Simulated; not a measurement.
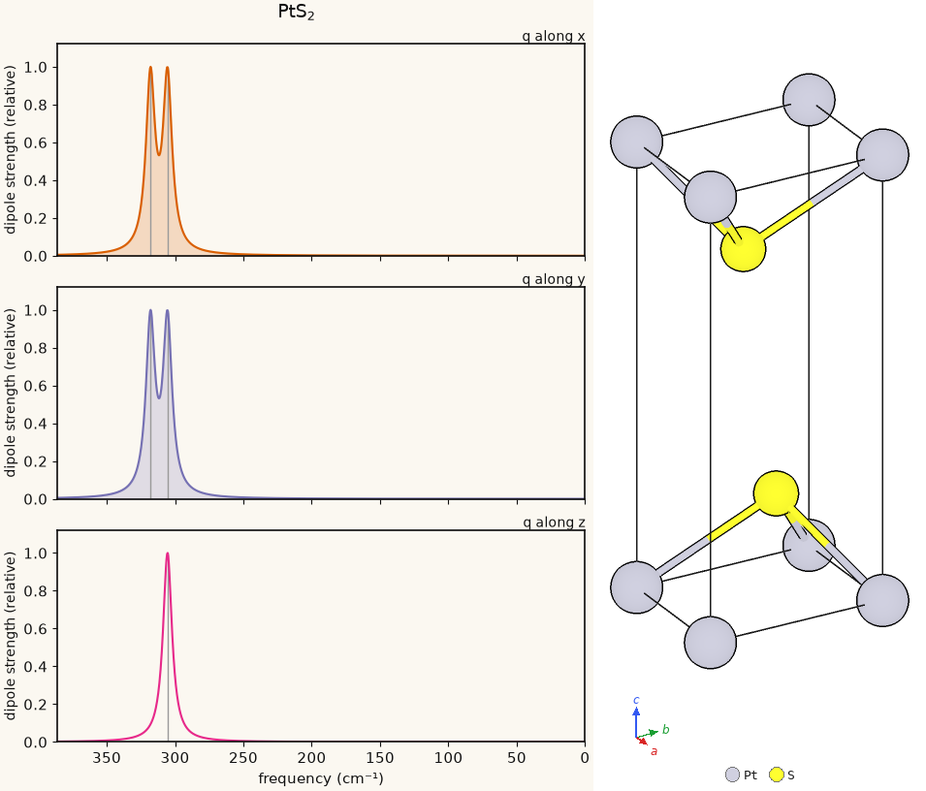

Computed with an electronic-structure code: optical phonons of an insulator on the approach to the zone centre along x, y and z with the field of polar modes, imaginary frequencies are negative; plane waves with PAW datasets. Level: PBE, no spin polarisation.

- wave cutoff: 420 eV
- k mesh: 12×12×4
- occupations: fixed
- pressure: 0 GPa

The given structure:
```yaml
crystal:
  lattice:
    - [3.57655, 0.00000, 0.00000]
    - [-1.78828, 3.09739, 0.00000]
    - [0.00000, 0.00000, 6.48382]
  atoms:
    - { symbol: Pt, position: [0.00000, 0.00000, 0.00000] }
    - { symbol: S, position: [0.33333, 0.66667, 0.18934] }
    - { symbol: S, position: [0.66667, 0.33333, 0.81066] }
```

**Figure.** Polar optical modes, transverse and longitudinal, for each direction of approach to the zone centre for PtS₂, space group P-3m1 (No. 164). Lines are broadened by Lorentzians of 8 cm⁻¹ full width; each panel is scaled to its strongest line. The conventional cell is drawn beside the plot.

Along x the polar lines lie at 305.5, 318.0 cm⁻¹; along y the polar lines lie at 305.5, 318.0 cm⁻¹; along z the polar lines lie at 305.5 cm⁻¹ (lines above 2 % of the strongest).

Caveats: weakly bound, no dispersion correction.

Timing: the PBE phonon run behind this took 5.4 min on one thread of Arm Neoverse V1, with a peak memory of 1.1 GiB. The command was `dft run input.yaml --threads 1 --pin off --max-ram 3072MiB --backend cpu --events-out ev --progress --plain --runs-dir out`. The host was shared, and the program was a development build.
